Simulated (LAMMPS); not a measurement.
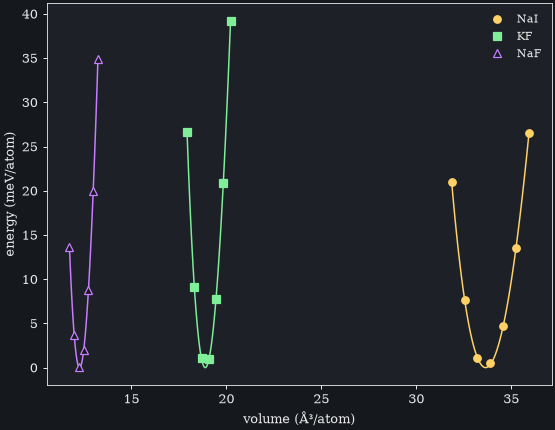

The plot gives the computed energy against volume, with one curve for each compound, for KF, NaF and NaI (all in space group Fm-3m (No. 225)).

Method: interatomic potential or force field; energies at scaled volumes of the given cell, shape and fractions fixed unless a setting frees them, counted from the fit's minimum, third-order Birch-Murnaghan fit (LAMMPS 22 Jul 2025 update 4).

- method: embedded-ion method
- potentials: ffield.eim

### Order the curves by fitted equilibrium volume, smallest first.

NaF 12.270, KF 18.886, NaI 33.652 Å³/atom.

### Order the curves by fitted bulk modulus, smallest first.

NaI 63.0, KF 156.2, NaF 172.3 GPa.

Keep in mind: EIM bulk moduli several times too stiff.

Cost: 3 timed runs behind this took 0.09 to 0.15 s of wall time each, on one thread of Arm Neoverse N1 or Arm Neoverse V2. Launch command: `lmp -in in.lammps -log none -nocite`. The hosts were shared, so the times are rough.
